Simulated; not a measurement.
Al

Input file:

```
crystal:
  lattice:
    - [-1.59121869, 1.59121869, 1.59121869]
    - [1.59121869, -1.59121869, 1.59121869]
    - [1.59121869, 1.59121869, -1.59121869]
  atoms:
    - { symbol: Al, position: [0.0, 0.0, 0.0] }
basis:
  ecutwfc: 500
kpoints:
  mp_grid: { grid: [18, 18, 18] }
hamiltonian:
  xc: r2scan
scf:
  occupations: { method: gaussian, width: 0.1 }
output:
  forces: true
  stress: true
  eigenvalues: true
  write_density: true
  write_potential: true
  elf: true
  volumetric_format: npy
relax:
  adjacent_minimum: "off"
  f_tol: 0.005
  max_steps: 80
  cell: { stress_tol: 0.05 }
```

Launched as:

```sh
dft run input.yaml --threads 1 --pin off --max-ram 2560MiB --backend cpu --events-out ev --progress --plain --runs-dir out
```

Below, planes, directions and counts refer to the conventional cell (a = 3.19 Å, b = 3.19 Å, c = 3.19 Å, α = 90.00°, β = 90.00°, γ = 90.00°).

Space group Im-3m; a cell that goes back to a database of computed crystals (as listed there, or changed since), not necessarily the ambient phase; computed without spin polarisation.

Method: DFT r2SCAN, scalar-relativistic, plane waves, PAW.

> What will maps of the valence pseudo-density and electron localisation function show?

Al–Al (2.76 Å): the density is about 0.21 e/Å³ at the midpoint; the ELF peaks at about 0.65 between the atoms.

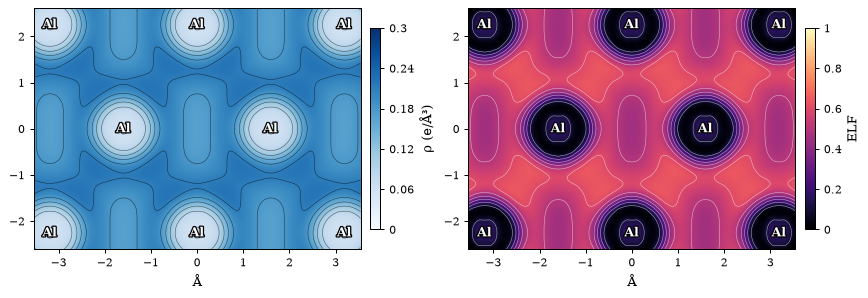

Computed valence pseudo-density and electron localisation function on the (101) plane of the conventional cell, in this order. 

In a PAW calculation such maps are meaningful between the atoms, not at the nuclei.

Timing: a run of the r2SCAN cell relaxation behind this needed 7 s (wall time) on one thread of Intel Xeon Platinum 8488C (Sapphire Rapids), with a peak memory of 0.39 GiB. The host was shared with other jobs. The program was a development build.
